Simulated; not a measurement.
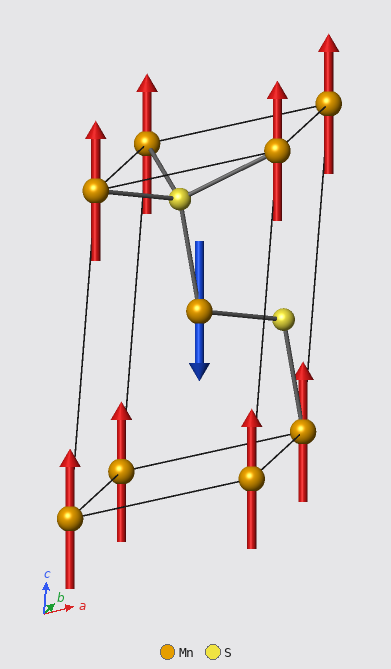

An orthographic ball-and-stick view of the structure, slightly off an axis. The wireframe shows the cell (the run's own, in a reduced setting). Arrows are the site magnetic moments above 0.25 μB (those induced on non-metal atoms are left out); longer means larger, and red and blue are up and down (without spin-orbit coupling the axis itself is arbitrary).

This is the state reached for MnS. Calculation details: DFT LDA, scalar-relativistic, plane waves, PAW; plane waves up to 420 eV, k-points about 0.19 Å⁻¹ apart, Gaussian smearing of 0.05 eV, collinear spins.

Q: Describe the spin arrangement.

A: Antiferromagnetic (within this cell). Site moments: 1 Mn +3.9 μB and 1 Mn −3.9 μB. The net spin moment of the whole cell is 0.0 μB.

The model was built from a structure as deposited in the Crystallography Open Database. Earlier steps of the study, as a rule a relaxation of our own, may have changed the cell and positions, so they can lie some per cent off the listed ones. An electronic-structure calculation with the program was run on it.

At this level of theory the run's own cell isn't at rest (stretched, at -8 GPa), so its distances can differ from those at equilibrium, the more so the softer the solid, and its magnetic state may change on relaxation.

A run of the LDA single point behind this (4 atoms in its input) needed 11 s on 4 threads of Arm Neoverse N1, with a peak memory of 0.51 GiB. Launch command: `dft run input.yaml --threads 4 --pin off --max-ram 9216MiB --backend cpu --events-out ev --progress --plain --runs-dir out`. The host was shared with other jobs. The program was a development build.
